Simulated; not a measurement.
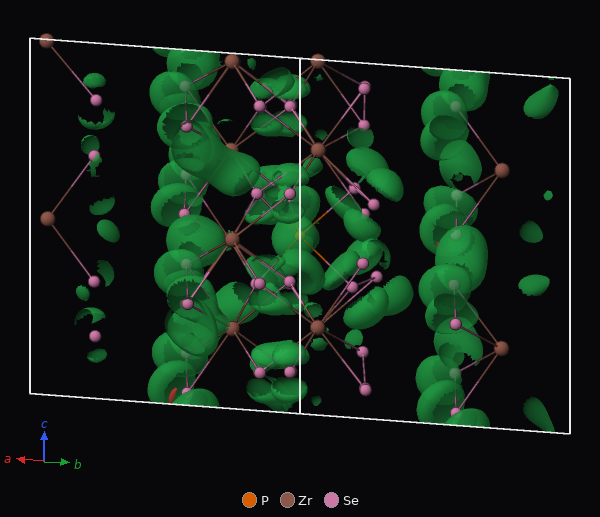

Figure 1: P on a zirconium site in ZrSe3 (64-site supercell, charge +1 at the neutral defect's positions). Change of density from the neutral defect, for each electron removed, positive where density is lost: green surfaces at +0.002 and red ones at −0.002 1/Å³, in the supercell (defect at the centre) seen along [110] (the regions close to the nuclei are left out). Cores are masked to 0.8 Å (P), 1.0 Å (Zr) and 0.8 Å (Se).

Host space group P2_1/m; k mesh 1×1×1 (Γ alone, too coarse to place levels well against the band edges), Gaussian smearing of 0.05 eV; spin-polarised; the charge is compensated by a uniform background, with no correction for the cell's size. The P atom has relaxed 0.6 Å away from where it was put; distances are from its end position. The defect started at one place with small seeded moments; other sites and spin states weren't tried.

The calculation used DFT PBE, scalar-relativistic, plane waves, PAW.

Core electrons are frozen (PAW), so the fields are smoothed inside the atomic spheres.

**Where does the charge come from or go?**

The map is the change of the whole density, so it holds the host's screening as well as the carrier: under 10 % of it stands above the even share that like atoms far from the site hold, and about 10 % lies on the six atoms within 2.6 Å of the site, out of 64.
Shares are sums over atomic cells sized by the Bader volumes.
The moment goes from 0.5 to 0.0 μB; a value that isn't whole means levels partly filled under the smearing.

Time and hardware: 4 timed runs behind this (inputs of 64 atoms) needed 6.8 s to 4.7 min of wall time each, on 8 threads of Intel Xeon Platinum 8488C (Sapphire Rapids). Launch command: `dft run input.yaml --threads 8 --pin off --max-ram 16384MiB --backend cpu --events-out ev --progress --plain --runs-dir out`. The machines were shared with other jobs. The program was a development build.
